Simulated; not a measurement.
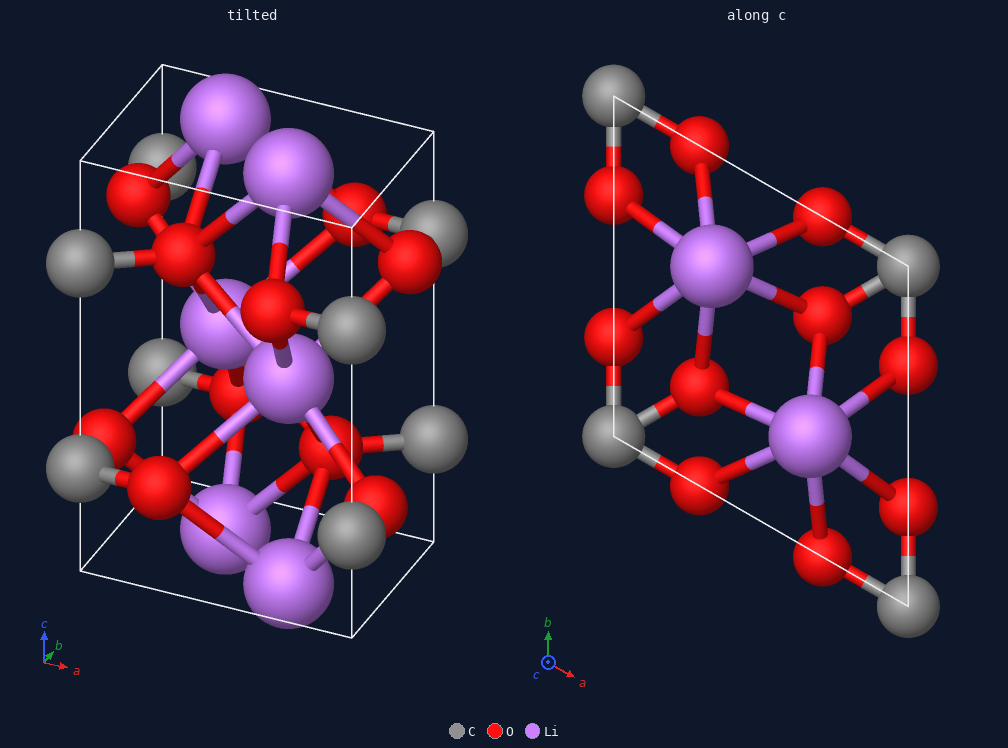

Shown here is a ball-and-stick view of the crystal, taken slightly off an axis and along the c axis. The edges of the conventional unit cell are marked. Cell: a = 4.50 Å, b = 4.50 Å, c = 5.18 Å, α = 90.00°, β = 90.00°, γ = 120.00°.

Shown is a structure as deposited in the Crystallography Open Database, scaled to 103.2 % of the listed volume, as it stood before any relaxation. The program was used for an electronic-structure calculation on it.

Notes on the structure:

Answer. The formula is Li2CO3. Space group P6_3/mcm (No. 193), lattice primitive hexagonal. Atoms per cell: 12 (4 Li, 2 C, 6 O). About every C there are three O in a trigonal planar arrangement at about 1.3 Å. The O atoms are each bonded to four Li and one C (about 2.1 Å to Li, 1.3 Å to C). Around each Li lie six O in a distorted octahedral arrangement at about 2.1 Å. With all bonds counted the structure is a three-dimensional framework. Leaving out the bonds to Li, what remains is separate CO3 groups.

Setup: unnamed code, DFT, PAW plane waves, r2SCAN; 500 eV cutoff, a 7×7×5 sampling of the Brillouin zone, Fermi-Dirac smearing of 0.1 eV, no spin polarisation.

Is it conducting or gapped at this level?

Answer. An insulator at this level, with a gap of 4.16 eV on the k-mesh.

What charge does Bader's analysis assign to each element?

Answer. Li +0.90 e; C +2.24 e; O -1.35 e.

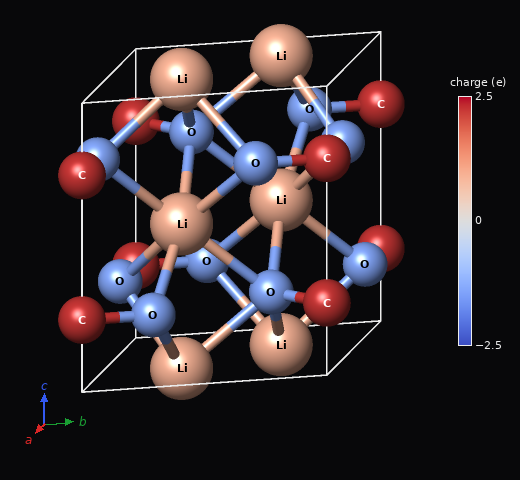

The atoms coloured by those charges. The run's cell of 12 atoms is drawn.

Do the forces and the stress vanish for this geometry?

Answer. No. The largest force is 1.63 eV/Å, on O. The pressure is -0.5 GPa. The stress isn't hydrostatic: its largest component is 5.3 GPa in size.

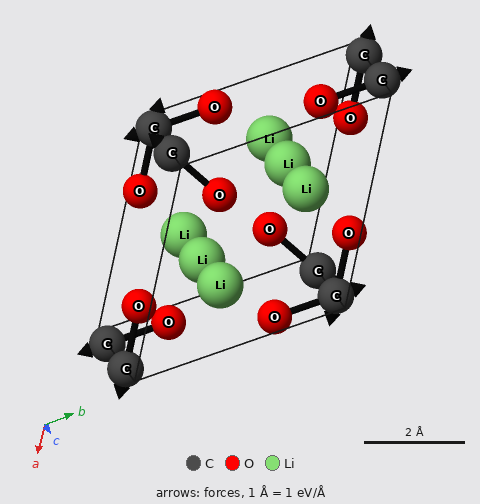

The forces as arrows. The run's cell of 12 atoms is drawn.

Run time: the run behind this (12 atoms in its input) took 93 s of wall time on one thread (processor not recorded). The program was a development build.
